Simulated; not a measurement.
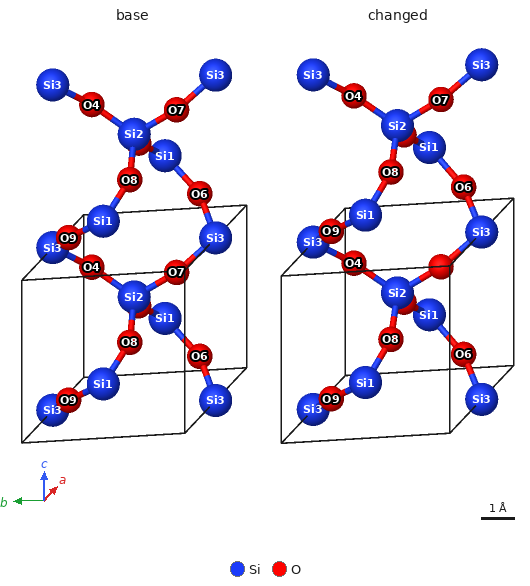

Left: crystalline SiO$_{2}$ (set up in P6_422). Right: the same structure after one change, at the same scale. The picture is a ball-and-stick view of the cell of the calculation, repeated 1 × 1 × 2 with one cell outlined, seen from a free direction.

All numbers below come from DFT r2SCAN, scalar-relativistic, plane waves, PAW. (plane-wave cutoff 500 eV; k-point mesh 6 × 6 × 4; occupations gaussian; smearing width 0.02 eV; no spin polarisation)

### What distinguishes the right structure from the left one?

The volume is changed by +10.0 %. The cell's shape and the atoms are relaxed at that volume.

### What does the change do?

It costs 55.2 meV per atom. Pressure: 0.0 GPa before, −12.2 GPa after. The gap on the k-mesh: 6.30 eV before, 5.78 eV after. The volume changes by +10.0 %, with a = b 5.060 → 5.232 Å (+3.4 %), c 5.541 → 5.699 Å (+2.9 %). The largest moves relative to the cell, 0.065 Å, are those of O atoms. Si stays in place. Among the bonded contacts that change: O–Si 1.608 → 1.647 Å. The space group stays P6_422 (No. 181).

Wall-clock times with 9 atoms in the input: r2SCAN cell relaxation, 19 s on 2 threads of Intel Xeon 6975P-C (Granite Rapids); r2SCAN fixed-volume relaxation, 36 s on 2 threads of Intel Xeon Platinum 8259CL (Skylake/Cascade Lake). This isn't a like-for-like benchmark. The hosts were shared, so the times are rough. The program was a development build.
